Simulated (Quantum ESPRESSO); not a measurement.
**Run report: TiC, band-structure run (part 2 of 2)**

The same run, continued: TiC (Fm-3m, 2 atoms in the cell); Kohn-Sham DFT of a periodic cell, PBEsol, GBRV 1.5 PBEsol, no spin polarisation (Quantum ESPRESSO 7.5); cutoff 612.26 eV, 11×11×11 k-mesh, fermi-dirac of 0.05 eV. The structure derives from a Materials Project entry.

What the program printed, continued:
```
   -41.6078 -18.2183 -17.9979 -17.9520   4.7855  10.5369  12.1094  13.2350
    15.4753  17.7910  18.4436  19.3962  21.2543  27.2524

          k =-0.1286-0.5143 0.5143 (   700 PWs)   bands (ev):

   -41.6007 -18.2323 -18.0501 -17.9420   5.1856  10.3554  11.5594  12.6536
    16.2769  17.7476  18.4286  20.4931  20.8358  26.5800

          k =-0.0643-0.4500 0.4500 (   695 PWs)   bands (ev):

   -41.6019 -18.2101 -18.0871 -17.9196   5.3714  10.0899  11.4700  12.2503
    17.1063  17.3949  18.5288  20.1617  21.6435  26.1871

          k =-0.0000-0.3857 0.3857 (   696 PWs)   bands (ev):

   -41.6110 -18.1954 -18.0600 -17.8919   5.2008  10.0556  11.6946  12.0593
    16.9641  17.6994  18.6498  19.5894  22.4556  25.9988

          k = 0.5143 0.0000-0.0000 (   701 PWs)   bands (ev):

   -41.6100 -18.2050 -17.9716 -17.9716   4.4171  10.7386  13.2704  14.3345
    14.3345  17.1739  18.4587  18.4587  21.0528  27.1416

          k = 0.5785 0.0643-0.0643 (   698 PWs)   bands (ev):

   -41.6003 -18.2386 -18.0019 -17.9819   4.6034  10.8811  12.6906  14.0519
    14.7929  17.6729  18.3347  18.4280  20.8608  26.8853

          k =-0.0643-0.5785 0.5785 (   699 PWs)   bands (ev):

   -41.5949 -18.2329 -18.0586 -17.9743   4.8649  11.0524  11.8588  13.3878
    15.4687  17.9333  18.3360  19.1373  20.5021  27.2316

          k =-0.0000-0.5143 0.5143 (   706 PWs)   bands (ev):

   -41.5955 -18.1849 -18.1282 -17.9511   5.1552  10.8968  11.2698  12.7433
    16.2737  17.6903  18.4987  20.1382  20.4187  27.1566

          k = 0.6428-0.0000 0.0000 (   700 PWs)   bands (ev):

   -41.5946 -18.2677 -17.9979 -17.9979   4.5467  11.0872  12.9750  14.5455
    14.5455  17.3393  18.1986  18.1986  20.6036  26.3486

          k =-0.0000-0.6428 0.6428 (   708 PWs)   bands (ev):

   -41.5926 -18.2650 -18.0198 -17.9950   4.6367  11.1733  12.5784  14.1652
    14.8505  17.9263  18.0965  18.1982  20.4625  26.5748

          k = 0.2571 0.1286 0.0000 (   689 PWs)   bands (ev):

   -41.6580 -18.0230 -17.8954 -17.8552   3.3693  12.0194  13.4051  13.4714
    15.4565  16.7706  17.9630  18.4737  20.6780  26.6600

          k = 0.3214 0.1928-0.0643 (   699 PWs)   bands (ev):

   -41.6392 -18.1283 -17.9283 -17.8677   4.0762  11.0674  12.5187  12.8508
    15.9208  17.2314  18.1959  19.3913  21.7322  26.3979

          k = 0.3857 0.2571-0.1286 (   701 PWs)   bands (ev):

   -41.6219 -18.2280 -17.9475 -17.8855   4.8737  10.1037  11.9244  12.3246
    16.5142  17.5453  18.4022  20.4623  22.2739  25.3656

          k =-0.2571-0.3857 0.5143 (   701 PWs)   bands (ev):

   -41.6116 -18.2874 -17.9548 -17.8993   5.4894   9.3921  11.6808  12.0033
    17.1168  17.5648  18.5041  21.3900  22.1696  24.6566

          k = 0.3857 0.1286-0.0000 (   699 PWs)   bands (ev):

   -41.6322 -18.1259 -17.9459 -17.9063   4.1308  10.8677  12.9260  13.3594
    15.2448  17.2912  18.4826  18.8200  21.3503  27.6090

          k = 0.4500 0.1928-0.0643 (   694 PWs)   bands (ev):

   -41.6166 -18.1943 -17.9842 -17.9226   4.6985  10.4637  12.1956  12.8271
    15.8321  17.7092  18.4881  19.3964  21.6721  27.0810

          k =-0.1928-0.4500 0.5785 (   702 PWs)   bands (ev):

   -41.6057 -18.2378 -18.0152 -17.9334   5.1943  10.1210  11.6869  12.4224
    16.4963  17.7331  18.4305  20.3333  21.4440  26.2923

          k =-0.1286-0.3857 0.5143 (   699 PWs)   bands (ev):

   -41.6031 -18.2431 -18.0377 -17.9267   5.4094   9.9170  11.5631  12.1757
    17.1783  17.3837  18.4123  20.7212  21.4090  25.9160

          k =-0.0643-0.3214 0.4500 (   698 PWs)   bands (ev):

   -41.6095 -18.2155 -18.0360 -17.9064   5.1994  10.0534  11.7364  12.1337
    16.8495  17.6962  18.4992  19.8962  22.1100  26.1027

          k = 0.0000-0.2571 0.3857 (   697 PWs)   bands (ev):

   -41.6230 -18.1738 -17.9954 -17.8833   4.6737  10.4885  12.1632  12.3005
    16.3299  17.7226  18.5359  19.2903  22.2498  26.5370

          k = 0.5143 0.1286 0.0000 (   698 PWs)   bands (ev):

   -41.6086 -18.2064 -17.9922 -17.9623   4.6037  10.6769  12.6066  13.4545
    15.2150  17.6974  18.4630  18.6927  21.1927  27.5692

          k =-0.1286-0.5143 0.6428 (   699 PWs)   bands (ev):

   -41.5993 -18.2214 -18.0394 -17.9723   4.9103  10.7796  11.9678  12.9307
    15.8697  17.9232  18.3479  19.1798  20.8816  27.5993

          k =-0.0643-0.4500 0.5785 (   705 PWs)   bands (ev):

   -41.5961 -18.1972 -18.1009 -17.9618   5.1769  10.7705  11.4287  12.5285
    16.5394  17.6785  18.3864  20.2097  20.3573  27.2914

          k = 0.0000-0.3857 0.5143 (   699 PWs)   bands (ev):

   -41.5999 -18.1769 -18.1192 -17.9359   5.3065  10.3561  11.4635  12.2419
    17.2462  17.2753  18.5529  19.8038  21.3465  26.8896

          k =-0.0643-0.5785 0.7071 (   703 PWs)   bands (ev):

   -41.5945 -18.2490 -18.0197 -17.9986   4.7092  11.0859  12.4358  13.5523
    15.3302  18.0186  18.2009  18.3460  20.5607  26.9674

          k =-0.0000-0.5143 0.6428 (   701 PWs)   bands (ev):

   -41.5929 -18.2238 -18.0672 -17.9907   4.9142  11.2134  11.8101  12.9551
    15.9209  17.9585  18.2596  19.0903  20.3087  27.6080

          k =-0.1928-0.4500 0.7071 (   699 PWs)   bands (ev):

   -41.6048 -18.2017 -18.0473 -17.9442   5.0330  10.4707  11.8939  12.3937
    16.4249  17.8554  18.4928  19.2938  21.4465  27.5162

          k =-0.1286-0.3857 0.6428 (   700 PWs)   bands (ev):

   -41.5978 -18.1949 -18.0889 -17.9643   5.2340  10.5857  11.5601  12.2327
    17.0108  17.5249  18.3466  19.9159  20.7919  27.3266

          k =-0.0643-0.4500 0.7071 (   706 PWs)   bands (ev):

   -41.5940 -18.1986 -18.0782 -17.9987   5.0494  11.1021  11.7787  12.3258
    16.5803  17.8768  18.2102  19.2877  20.3807  28.4404

          k = 0.0000-0.3857 0.6428 (   702 PWs)   bands (ev):

   -41.5934 -18.1543 -18.1318 -17.9952   5.1720  11.2344  11.3811  12.1273
    17.1214  17.5410  18.2353  19.9014  19.9841  28.1744

     the Fermi energy is    14.6657 ev

!    total energy              =    -130.75439624 Ry
     estimated scf accuracy    <          5.9E-11 Ry
     smearing contrib. (-TS)   =      -0.00017625 Ry
     internal energy E=F+TS    =    -130.75421999 Ry

     The total energy is F=E-TS. E is the sum of the following terms:
     one-electron contribution =     -29.63178595 Ry
     hartree contribution      =      22.77737552 Ry
     xc contribution           =     -21.49679938 Ry
     ewald contribution        =    -102.40301018 Ry

     convergence has been achieved in  11 iterations

     negative rho (up, down):  5.293E-04 0.000E+00

     Forces acting on atoms (cartesian axes, Ry/au):

     atom    1 type  1   force =     0.00000000   -0.00000000    0.00000000
     atom    2 type  2   force =    -0.00000000    0.00000000   -0.00000000

     Total force =     0.000000     Total SCF correction =     0.000000

     Computing stress (Cartesian axis) and pressure

     negative rho (up, down):  5.293E-04 0.000E+00
          total   stress  (Ry/bohr**3)                   (kbar)     P=      -67.60
  -0.00045956  -0.00000000  -0.00000000          -67.60       -0.00       -0.00
   0.00000000  -0.00045956   0.00000000            0.00      -67.60        0.00
  -0.00000000   0.00000000  -0.00045956           -0.00        0.00      -67.60

=------------------------------------------------------------------------------=
   JOB DONE.
=------------------------------------------------------------------------------=
```

File pp_density.out:
```
This program is part of the open-source Quantum ESPRESSO suite
     for quantum simulation of materials; please cite
         "P. Giannozzi et al., J. Phys.:Condens. Matter 21 395502 (2009);
         "P. Giannozzi et al., J. Phys.:Condens. Matter 29 465901 (2017);
         "P. Giannozzi et al., J. Chem. Phys. 152 154105 (2020);
          URL
     in publications or presentations arising from this work. More details at

     ./tmp/pwscf.save/

     IMPORTANT: XC functional enforced from input :
     Exchange-correlation= PBESOL
                           (   1   4  10   8   0   0   0)
     Any further DFT definition will be discarded
     Please, verify this is what you really want

     G-vector sticks info
     --------------------
     sticks:   dense  smooth     PW     G-vecs:    dense   smooth      PW
     Sum         835     421    139                15665     5601    1067

     Using Slab Decomposition

     Check: negative core charge=   -0.000014

     negative rho (up, down):  5.293E-04 0.000E+00

     Calling punch_plot, plot_num =   0
     Writing data to file  density.dat
     Reading data from file  density.dat

     Writing data to be plotted to file density.cube
     Plot Type: 3D                     Output format: Gaussian cube

=------------------------------------------------------------------------------=
   JOB DONE.
=------------------------------------------------------------------------------=
```

File pp_potential.out:
```
This program is part of the open-source Quantum ESPRESSO suite
     for quantum simulation of materials; please cite
         "P. Giannozzi et al., J. Phys.:Condens. Matter 21 395502 (2009);
         "P. Giannozzi et al., J. Phys.:Condens. Matter 29 465901 (2017);
         "P. Giannozzi et al., J. Chem. Phys. 152 154105 (2020);
          URL
     in publications or presentations arising from this work. More details at

     ./tmp/pwscf.save/

     IMPORTANT: XC functional enforced from input :
     Exchange-correlation= PBESOL
                           (   1   4  10   8   0   0   0)
     Any further DFT definition will be discarded
     Please, verify this is what you really want

     G-vector sticks info
     --------------------
     sticks:   dense  smooth     PW     G-vecs:    dense   smooth      PW
     Sum         835     421    139                15665     5601    1067

     Using Slab Decomposition

     Check: negative core charge=   -0.000014

     negative rho (up, down):  5.293E-04 0.000E+00

     Calling punch_plot, plot_num =  11
     Writing data to file  potential.dat
     Reading data from file  potential.dat

     Writing data to be plotted to file potential.cube
     Plot Type: 3D                     Output format: Gaussian cube

=------------------------------------------------------------------------------=
   JOB DONE.
=------------------------------------------------------------------------------=
```

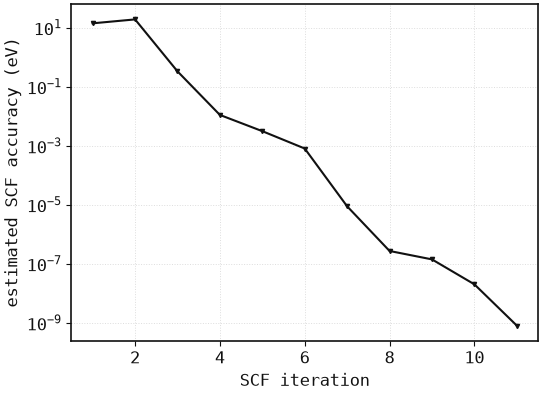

**Figure 1.** Convergence of the self-consistent field: estimated SCF accuracy against the iteration. The field takes 11 iterations in all.

This output came from the following input.

The input:
```
&CONTROL
  calculation = 'scf'
  prefix = 'pwscf'
  outdir = './tmp'
  pseudo_dir = './pseudo'
  tprnfor = .true.
  tstress = .true.
  disk_io = 'low'
/
&SYSTEM
  ibrav = 0
  nat = 2
  ntyp = 2
  ecutwfc = 45
  ecutrho = 360
  nbnd = 14
  occupations = 'smearing'
  smearing = 'fd'
  degauss = 0.00367493
/
&ELECTRONS
  conv_thr = 4d-10
  electron_maxstep = 120
  mixing_beta = 0.5
/
ATOMIC_SPECIES
Ti    47.8670 ti_pbesol_v1.4.uspp.F.UPF
C     12.0110 c_pbesol_v1.2.uspp.F.UPF
CELL_PARAMETERS bohr
   0.0000000000    4.0926154775    4.0926154775
   4.0926154775    0.0000000000    4.0926154775
   4.0926154775    4.0926154775    0.0000000000
ATOMIC_POSITIONS bohr
Ti     0.0000000000    0.0000000000    0.0000000000
C      4.0926154775    4.0926154775    4.0926154775
K_POINTS automatic
11 11 11 0 0 0
```

File pp_density.in:
```
&INPUTPP
  prefix = 'pwscf'
  outdir = './tmp'
  filplot = 'density.dat'
  plot_num = 0
/
&PLOT
  nfile = 1
  filepp(1) = 'density.dat'
  iflag = 3
  output_format = 6
  fileout = 'density.cube'
/
```

File pp_potential.in:
```
&INPUTPP
  prefix = 'pwscf'
  outdir = './tmp'
  filplot = 'potential.dat'
  plot_num = 11
/
&PLOT
  nfile = 1
  filepp(1) = 'potential.dat'
  iflag = 3
  output_format = 6
  fileout = 'potential.cube'
/
```

File bands.in:
```
&CONTROL
  calculation = 'bands'
  prefix = 'pwscf'
  outdir = './tmp'
  pseudo_dir = './pseudo'
  disk_io = 'low'
  verbosity = 'high'
/
&SYSTEM
  ibrav = 0
  nat = 2
  ntyp = 2
  ecutwfc = 45
  ecutrho = 360
  nbnd = 14
  occupations = 'smearing'
  smearing = 'fd'
  degauss = 0.00367493
/
&ELECTRONS
  conv_thr = 1d-08
  electron_maxstep = 120
  mixing_beta = 0.5
  diago_full_acc = .true.
  startingwfc = 'random'
/
ATOMIC_SPECIES
Ti    47.8670 ti_pbesol_v1.4.uspp.F.UPF
C     12.0110 c_pbesol_v1.2.uspp.F.UPF
CELL_PARAMETERS bohr
   0.0000000000    4.0926154775    4.0926154775
   4.0926154775    0.0000000000    4.0926154775
   4.0926154775    4.0926154775    0.0000000000
ATOMIC_POSITIONS bohr
Ti     0.0000000000    0.0000000000    0.0000000000
C      4.0926154775    4.0926154775    4.0926154775
K_POINTS crystal
60
 0.0000000000  0.0000000000  0.0000000000 1
 0.0625000000  0.0000000000  0.0625000000 1
 0.1250000000  0.0000000000  0.1250000000 1
 0.1875000000  0.0000000000  0.1875000000 1
 0.2500000000  0.0000000000  0.2500000000 1
 0.3125000000  0.0000000000  0.3125000000 1
 0.3750000000  0.0000000000  0.3750000000 1
 0.4375000000  0.0000000000  0.4375000000 1
 0.5000000000  0.0000000000  0.5000000000 1
 0.5000000000  0.0625000000  0.5625000000 1
 0.5000000000  0.1250000000  0.6250000000 1
 0.5000000000  0.1875000000  0.6875000000 1
 0.5000000000  0.2500000000  0.7500000000 1
 0.4375000000  0.3125000000  0.7500000000 1
 0.3750000000  0.3750000000  0.7500000000 1
 0.3375000000  0.3375000000  0.6750000000 1
 0.3000000000  0.3000000000  0.6000000000 1
 0.2625000000  0.2625000000  0.5250000000 1
 0.2250000000  0.2250000000  0.4500000000 1
 0.1875000000  0.1875000000  0.3750000000 1
 0.1500000000  0.1500000000  0.3000000000 1
 0.1125000000  0.1125000000  0.2250000000 1
 0.0750000000  0.0750000000  0.1500000000 1
 0.0375000000  0.0375000000  0.0750000000 1
 0.0000000000  0.0000000000  0.0000000000 1
 0.0625000000  0.0625000000  0.0625000000 1
 0.1250000000  0.1250000000  0.1250000000 1
 0.1875000000  0.1875000000  0.1875000000 1
 0.2500000000  0.2500000000  0.2500000000 1
 0.3125000000  0.3125000000  0.3125000000 1
 0.3750000000  0.3750000000  0.3750000000 1
 0.4375000000  0.4375000000  0.4375000000 1
 0.5000000000  0.5000000000  0.5000000000 1
 0.5250000000  0.4500000000  0.5250000000 1
 0.5500000000  0.4000000000  0.5500000000 1
 0.5750000000  0.3500000000  0.5750000000 1
 0.6000000000  0.3000000000  0.6000000000 1
 0.6250000000  0.2500000000  0.6250000000 1
 0.5833333333  0.2500000000  0.6666666667 1
 0.5416666667  0.2500000000  0.7083333333 1
 0.5000000000  0.2500000000  0.7500000000 1
 0.5000000000  0.2857142857  0.7142857143 1
 0.5000000000  0.3214285714  0.6785714286 1
 0.5000000000  0.3571428571  0.6428571429 1
 0.5000000000  0.3928571429  0.6071428571 1
 0.5000000000  0.4285714286  0.5714285714 1
 0.5000000000  0.4642857143  0.5357142857 1
 0.5000000000  0.5000000000  0.5000000000 1
 0.4821428571  0.4821428571  0.5357142857 1
 0.4642857143  0.4642857143  0.5714285714 1
 0.4464285714  0.4464285714  0.6071428571 1
 0.4285714286  0.4285714286  0.6428571429 1
 0.4107142857  0.4107142857  0.6785714286 1
 0.3928571429  0.3928571429  0.7142857143 1
 0.3750000000  0.3750000000  0.7500000000 1
 0.6250000000  0.2500000000  0.6250000000 1
 0.5937500000  0.1875000000  0.5937500000 1
 0.5625000000  0.1250000000  0.5625000000 1
 0.5312500000  0.0625000000  0.5312500000 1
 0.5000000000  0.0000000000  0.5000000000 1
```

Launch command:
```bash
OMP_NUM_THREADS=1 mpirun -n 2 pw.x -nk 2 -in pw.in > pw.out
OMP_NUM_THREADS=1 mpirun -n 1 pp.x -in pp_density.in > pp_density.out
OMP_NUM_THREADS=1 mpirun -n 1 pp.x -in pp_potential.in > pp_potential.out
OMP_NUM_THREADS=1 mpirun -n 2 pw.x -nk 2 -in bands.in > bands.out
```

Summary:

```tsv
quantity	value
outcome	converged
space group (tolerance 0.01 Å)	Fm-3m (225)
electrons treated	16
free energy	−1779.0042 eV
Fermi energy	14.666 eV
gap on the k-point mesh	none (metallic)
pressure	−6.76 GPa
largest force (length of the vector)	under 0.001 eV/Å
hardware	2 threads of Arm Neoverse V2, 24 GiB of memory available, shared host
wall time	10 s (CPU time 19 s)
peak memory	0.18 GiB
```

Notes on the run: negative rho. The cell is under a tension of 6.8 GPa at this level, so it is not at its volume of zero pressure.
